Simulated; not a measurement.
# Mending a single-point calculation on SiO$_{2}$

System: SiO$_{2}$ (P6₄22, 27 atoms in the cell).
Method of run 1: DFT, PBE, plane waves, PAW, no spin polarisation.

The structure derives from a Materials Project entry. Some settings of this run were made unusual or wrong on purpose. Text and figures count atoms from 1; the logs count them from 0 in places.

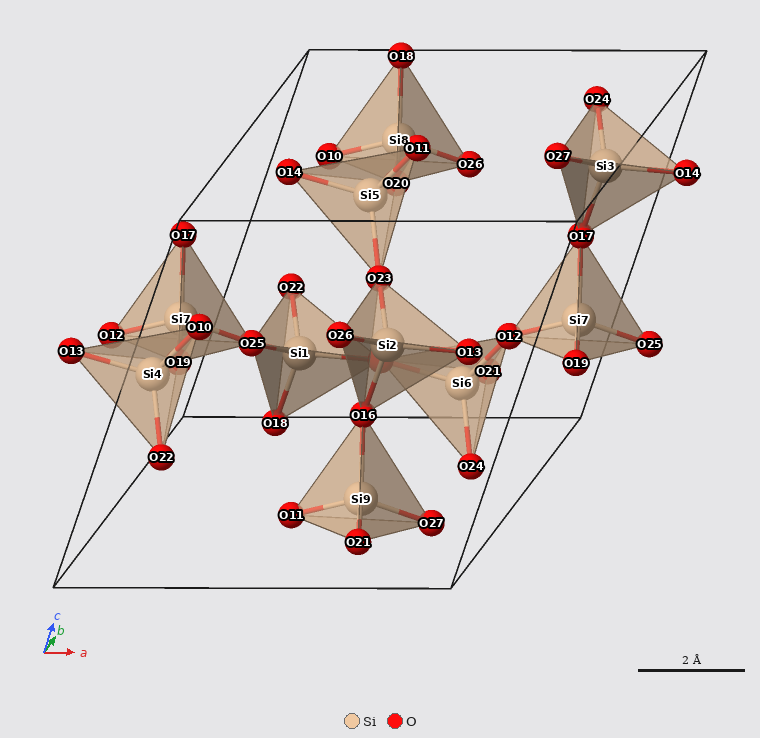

Fig. 1: The input geometry (polyhedral view of the cell of the calculation, seen at an oblique angle; polyhedra are completed across the faces of the cell; atoms are numbered from 1 in the order of the input). An atom can appear more than once, as a periodic image.

### Input, run 1
```yaml
crystal:
  lattice:
    - [-5.105377928, 0.0, 5.5850467967]
    - [2.552688964, -4.4213869816, 5.5850467967]
    - [2.552688964, 4.4213869816, 5.5850467967]
  atoms:
    - { symbol: Si, position: [0.2777777778, 0.7777777778, 0.2777777778] }
    - { symbol: Si, position: [0.6111111111, 0.1111111111, 0.6111111111] }
    - { symbol: Si, position: [0.9444444444, 0.4444444444, 0.9444444444] }
    - { symbol: Si, position: [0.0555555556, 0.0555555556, 0.5555555556] }
    - { symbol: Si, position: [0.3888888889, 0.3888888889, 0.8888888889] }
    - { symbol: Si, position: [0.7222222222, 0.7222222222, 0.2222222222] }
    - { symbol: Si, position: [1.0, 0.5, 0.5] }
    - { symbol: Si, position: [0.3333333333, 0.8333333333, 0.8333333333] }
    - { symbol: Si, position: [0.6666666667, 0.1666666667, 0.1666666667] }
    - { symbol: O, position: [0.1524641472, 0.9444444444, 0.7364247417] }
    - { symbol: O, position: [0.4857974806, 0.2777777778, 0.069758075] }
    - { symbol: O, position: [0.8191308139, 0.6111111111, 0.4030914083] }
    - { symbol: O, position: [0.8333333333, 0.0413530361, 0.6253136306] }
    - { symbol: O, position: [0.1666666667, 0.3746863694, 0.9586469639] }
    - { symbol: O, position: [0.5, 0.7080197028, 0.2919802972] }
    - { symbol: O, position: [0.5969085917, 0.1808691861, 0.3888888889] }
    - { symbol: O, position: [0.930241925, 0.5142025194, 0.7222222222] }
    - { symbol: O, position: [0.2635752583, 0.8475358528, 0.0555555556] }
    - { symbol: O, position: [0.069758075, 0.2777777778, 0.4857974806] }
    - { symbol: O, position: [0.4030914083, 0.6111111111, 0.8191308139] }
    - { symbol: O, position: [0.7364247417, 0.9444444444, 0.1524641472] }
    - { symbol: O, position: [0.1666666667, 0.9586469639, 0.3746863694] }
    - { symbol: O, position: [0.5, 0.2919802972, 0.7080197028] }
    - { symbol: O, position: [0.8333333333, 0.6253136306, 0.0413530361] }
    - { symbol: O, position: [0.1808691861, 0.5969085917, 0.3888888889] }
    - { symbol: O, position: [0.5142025194, 0.930241925, 0.7222222222] }
    - { symbol: O, position: [0.8475358528, 0.2635752583, 0.0555555556] }
basis:
  ecutwfc: "120 eV"
  xc_grid: 2
kpoints:
  mp_grid: { grid: [2, 2, 2], shift: [0.5, 0.5, 0.5] }
hamiltonian:
  xc: pbe
scf:
  occupations: { method: gaussian, width: 0.01 }
  max_iter: 75
output:
  forces: true
  eigenvalues: true
  stress: true
```

Command:
```bash
dft run input.yaml --threads 4 --pin off --max-ram 10240MiB --backend cpu --events-out ev --progress --plain --runs-dir out
```

Hardware: 4 threads of Arm Neoverse V2, 24 GiB of memory available, shared host.

### Output, shortened to warnings, some set-up lines, iterations and results (run 1)
```
Warning: basis.ecutwfc = 120 eV is below the records' recommended 420 eV, and the density's cutoff is lower with it unless basis.ecutrho_ratio is high enough to keep the records' density cutoff: compare with a run at a higher cutoff
Basis set: ecut = 120 eV, 1125 PW (Γ), exchange–correlation on 60×60×60 points (8 copies of the dense FFT grid, shifted against one another)
Symmetry: 18 space group operations
k-points: 2 of 8
Initial density: superposition of atomic densities (neutral atoms: chi_scale 0, normalization atom), corrected by the library's trained network
[...]
SCF iter   1: F=—  HF=-15513.629883 eV  |F-HF|=—  |Δ(HF+E_count)|=         —  Δρ=4.11e-1  dr2=3.67e2  ethr=1.77e-3  ⟨swp⟩=7.0  Hψ=921  notcnv=0  defer=13
SCF iter   2: F=—  HF=-15355.007992 eV  |F-HF|=—  |Δ(HF+E_count)|=    1.59e2  Δρ=1.64e-1  dr2=3.96e1  ethr=1.77e-3  ⟨swp⟩=4.0  Hψ=547  notcnv=0  defer=40
SCF iter   3: F=—  HF=-15335.848628 eV  |F-HF|=—  |Δ(HF+E_count)|=    1.92e1  Δρ=3.46e-2  dr2=1.56e0  ethr=1.77e-3  ⟨swp⟩=3.5  Hψ=472  notcnv=0  defer=10
SCF iter   4: F=—  HF=-15335.416813 eV  |F-HF|=—  |Δ(HF+E_count)|=   4.32e-1  Δρ=3.37e-3  dr2=4.20e-2  ethr=1.08e-3  ⟨swp⟩=3.0  Hψ=276  notcnv=0  defer=10
SCF iter   5: F=—  HF=-15335.408553 eV  |F-HF|=—  |Δ(HF+E_count)|=   8.26e-3  Δρ=2.64e-4  dr2=1.29e-4  ethr=2.91e-5  ⟨swp⟩=2.5  Hψ=278  notcnv=0  defer=10
SCF iter   6: F=—  HF=-15335.408837 eV  |F-HF|=—  |Δ(HF+E_count)|=   2.84e-4  Δρ=3.99e-5  dr2=3.63e-6  ethr=8.97e-8  ⟨swp⟩=2.0  Hψ=296  notcnv=0  defer=10
SCF iter   7: F=—  HF=-15335.408763 eV  |F-HF|=—  |Δ(HF+E_count)|=   7.41e-5  Δρ=9.25e-6  dr2=2.75e-7  ethr=2.52e-9  ⟨swp⟩=2.0  Hψ=310  notcnv=0  defer=10
SCF iter   8: F=-15335.408763 eV  HF=-15335.408763 eV  |F-HF|=7.93e-10  |Δ(HF+E_count)|=   4.48e-8  Δρ=2.20e-6  dr2=1.72e-8  ethr=6.94e-11  ⟨swp⟩=15.0  Hψ=803  notcnv=0
SCF 1 converged in 8 iterations: F = -15335.408763 eV  dr2 = 1.72e-8
SCF converged after 8 iterations
Free energy (F): -15335.408763 eV
Harris-Foulkes:  -15335.408763 eV  (|F-HF|=7.93e-10)
Internal energy: -15335.408763 eV  (E = F + TS)
E sigma→0 (E₀):  -15335.408763 eV
Fermi energy:    4.806428 eV
--- Per-component energies (eV) ---
  E_band       = -930.412250
  E_kinetic    = 3860.995163
  E_local      = -7983.088028  (includes V_loc(G=0)·N_el)
  E_nonlocal   = 491.468491
  E_hartree    = 2670.283696
  E_xc         = -2012.123303
  E_vxc        = -2361.793523  (∫ρ·V_xc dr)
  E_paw        = -7124.278319  (= ΣΔE_a)
  E_vpaw       = -279.039506  (= ΣTr[D̂ρ^β])
  E_aug_tail   = 0.481809  (compensation charges beyond the density's cutoff)
  E_ewald      = -5239.148272
  E_smearing   = -0.000000  (= −TS)
  E_closure    = 0.000000  (closes the sum)
  Σ components = -15335.408763   (vs F -15335.408763, Δ=0.00e0)
--- Forces (eV/Å), atoms counted from 1 ---
  atom   1  Si    -0.05059672    -0.02921203     0.00000000
  atom   2  Si    -0.05059672    -0.02921203     0.00000000
  atom   3  Si    -0.05059672    -0.02921203    -0.00000000
  atom   4  Si     0.05059672    -0.02921203    -0.00000000
  atom   5  Si     0.05059672    -0.02921203     0.00000000
  atom   6  Si     0.05059672    -0.02921203    -0.00000000
  atom   7  Si     0.00000000     0.05842406     0.00000000
  atom   8  Si     0.00000000     0.05842406     0.00000000
  atom   9  Si     0.00000000     0.05842406     0.00000000
  atom  10  O      1.28458083     0.74165309     0.00000000
  atom  11  O      1.28458083     0.74165309     0.00000000
  atom  12  O      1.28458083     0.74165309     0.00000000
  atom  13  O     -0.00000000     1.50541907    -0.00000000
  atom  14  O     -0.00000000     1.50541907    -0.00000000
  atom  15  O     -0.00000000     1.50541907    -0.00000000
  atom  16  O      1.30373116    -0.75270953     0.00000000
  atom  17  O      1.30373116    -0.75270953    -0.00000000
  atom  18  O      1.30373116    -0.75270953     0.00000000
  atom  19  O     -1.30373116    -0.75270953     0.00000000
  atom  20  O     -1.30373116    -0.75270953     0.00000000
  atom  21  O     -1.30373116    -0.75270953    -0.00000000
  atom  22  O     -0.00000000    -1.48330617    -0.00000000
  atom  23  O     -0.00000000    -1.48330617    -0.00000000
  atom  24  O     -0.00000000    -1.48330617    -0.00000000
  atom  25  O     -1.28458083     0.74165309     0.00000000
  atom  26  O     -1.28458083     0.74165309     0.00000000
  atom  27  O     -1.28458083     0.74165309     0.00000000
  max |Σ_I F_I| component: 1.78e-15 eV/Å
--- Stress (GPa, compression-positive) ---
        7.466275       0.000000      -0.000000
       -0.000000       7.466275      -0.000000
       -0.000000      -0.000000       4.796984
[...]
```

What should be changed in this input?

Answer. This input holds a deliberate fault: a cutoff far too low (`basis.ecutwfc`). The plane-wave basis is far from complete, so energies, forces and above all the stress are wrong. The run converged all the same; its numbers are those of the faulty input and shouldn't be used. The program warns: the cutoff is below the recommended one.

A run of the same system that converges differs from this input as follows (lines with − go, lines with + come):
```diff
-  ecutwfc: "120 eV"
+  ecutwfc: 420
-  max_iter: 75
```

### Output, shortened to warnings, some set-up lines, iterations and results (run 2)
```
Basis set: ecut = 420 eV, 7411 PW (Γ), exchange–correlation on 108×108×108 points (8 copies of the dense FFT grid, shifted against one another)
Symmetry: 18 space group operations
k-points: 2 of 8
Initial density: superposition of atomic densities (neutral atoms: chi_scale 0, normalization atom), corrected by the library's trained network
[...]
SCF iter   1: F=—  HF=-15966.570450 eV  |F-HF|=—  |Δ(HF+E_count)|=         —  Δρ=1.64e-3  dr2=6.62e-3  ethr=1.77e-3  ⟨swp⟩=7.0  Hψ=953  notcnv=0  defer=11
SCF iter   2: F=—  HF=-15966.576510 eV  |F-HF|=—  |Δ(HF+E_count)|=   6.06e-3  Δρ=5.64e-4  dr2=5.57e-4  ethr=4.60e-6  ⟨swp⟩=3.0  Hψ=409  notcnv=0  defer=38
SCF iter   3: F=—  HF=-15966.577763 eV  |F-HF|=—  |Δ(HF+E_count)|=   1.25e-3  Δρ=2.13e-4  dr2=1.15e-4  ethr=3.87e-7  ⟨swp⟩=2.0  Hψ=248  notcnv=0  defer=6
SCF iter   4: F=—  HF=-15966.578013 eV  |F-HF|=—  |Δ(HF+E_count)|=   2.50e-4  Δρ=4.30e-5  dr2=6.12e-6  ethr=7.98e-8  ⟨swp⟩=2.0  Hψ=300  notcnv=0  defer=6
SCF iter   5: F=—  HF=-15966.577831 eV  |F-HF|=—  |Δ(HF+E_count)|=   1.82e-4  Δρ=9.92e-6  dr2=4.37e-7  ethr=4.25e-9  ⟨swp⟩=2.0  Hψ=304  notcnv=0  defer=6
SCF iter   6: F=-15966.577831 eV  HF=-15966.577831 eV  |F-HF|=1.26e-8  |Δ(HF+E_count)|=   4.35e-7  Δρ=3.01e-6  dr2=3.40e-8  ethr=6.94e-11  ⟨swp⟩=11.5  Hψ=711  notcnv=0
SCF 1 converged in 6 iterations: F = -15966.577831 eV  dr2 = 3.40e-8
SCF converged after 6 iterations
Free energy (F): -15966.577831 eV
Harris-Foulkes:  -15966.577831 eV  (|F-HF|=1.26e-8)
Internal energy: -15966.577831 eV  (E = F + TS)
E sigma→0 (E₀):  -15966.577831 eV
Fermi energy:    4.659059 eV
--- Per-component energies (eV) ---
  E_band       = -750.791625
  E_kinetic    = 3613.742904
  E_local      = -9583.290195  (includes V_loc(G=0)·N_el)
  E_nonlocal   = 1078.256238
  E_hartree    = 3479.096367
  E_xc         = -1834.372018
  E_vxc        = -2128.679136  (∫ρ·V_xc dr)
  E_paw        = -7480.909654  (= ΣΔE_a)
  E_vpaw       = -689.060747  (= ΣTr[D̂ρ^β])
  E_aug_tail   = 0.046799  (compensation charges beyond the density's cutoff)
  E_ewald      = -5239.148272
  E_smearing   = -0.000000  (= −TS)
  E_closure    = -0.000000  (closes the sum)
  Σ components = -15966.577831   (vs F -15966.577831, Δ=0.00e0)
--- Forces (eV/Å), atoms counted from 1 ---
  atom   1  Si    -0.00000834    -0.00000482     0.00000000
  atom   2  Si    -0.00000834    -0.00000482     0.00000000
  atom   3  Si    -0.00000834    -0.00000482    -0.00000000
  atom   4  Si     0.00000834    -0.00000482     0.00000000
  atom   5  Si     0.00000834    -0.00000482     0.00000000
  atom   6  Si     0.00000834    -0.00000482    -0.00000000
  atom   7  Si     0.00000000     0.00000963    -0.00000000
  atom   8  Si    -0.00000000     0.00000963    -0.00000000
  atom   9  Si     0.00000000     0.00000963    -0.00000000
  atom  10  O     -0.00019161    -0.00011063     0.00000000
  atom  11  O     -0.00019161    -0.00011063     0.00000000
  atom  12  O     -0.00019161    -0.00011063    -0.00000000
  atom  13  O      0.00000000     0.00051926    -0.00000000
  atom  14  O      0.00000000     0.00051926    -0.00000000
  atom  15  O      0.00000000     0.00051926    -0.00000000
  atom  16  O      0.00044969    -0.00025963    -0.00000000
  atom  17  O      0.00044969    -0.00025963     0.00000000
  atom  18  O      0.00044969    -0.00025963     0.00000000
  atom  19  O     -0.00044969    -0.00025963    -0.00000000
  atom  20  O     -0.00044969    -0.00025963    -0.00000000
  atom  21  O     -0.00044969    -0.00025963    -0.00000000
  atom  22  O     -0.00000000     0.00022126     0.00000000
  atom  23  O      0.00000000     0.00022126     0.00000000
  atom  24  O      0.00000000     0.00022126     0.00000000
  atom  25  O      0.00019161    -0.00011063    -0.00000000
  atom  26  O      0.00019161    -0.00011063     0.00000000
  atom  27  O      0.00019161    -0.00011063     0.00000000
  max |Σ_I F_I| component: 9.22e-19 eV/Å
--- Stress (GPa, compression-positive) ---
        0.013133      -0.000000      -0.000000
        0.000000       0.013133      -0.000000
       -0.000000       0.000000       0.012093
[...]
```

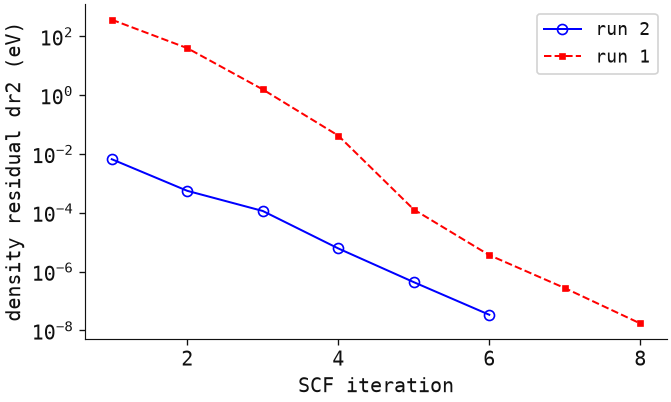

Fig. 2: Convergence of the two runs: density residual dr2 against the SCF iteration. Run 2 takes 6 iterations in all, and run 1 takes 8.

### The two runs side by side

| quantity | run 1 | run 2 |
| --- | --- | --- |
| outcome | converged | converged |
| free energy per atom (eV) | −567.9781 | −591.3547 |
| gap on the mesh (eV) | 4.02 | 6.17 |
| pressure (GPa) | 6.58 | 0.01 |
| largest force (eV/Å) | 1.505 | 0.001 |
| SCF iterations | 8 | 6 |
| irreducible k-points | 2 | 2 |
| plane waves at Γ | 1125 | 7411 |
| wall time (shared host) | 0.73 s | 1.9 s |

The free energy of run 2 is 23376.6 meV per atom lower, which comes mainly from the change of cutoff or grids; a solver setting shouldn't move a converged energy. The gap on the mesh goes from 4.02 to 6.17 eV. The pressure goes from 6.58 to 0.01 GPa. The largest force goes from 1.505 to 0.001 eV/Å. More plane waves can only lower the energy of a fixed Hamiltonian, so the higher cutoff gives the lower value. The SCF takes 6 iterations against 8. The plane waves at Γ go from 1125 to 7411.
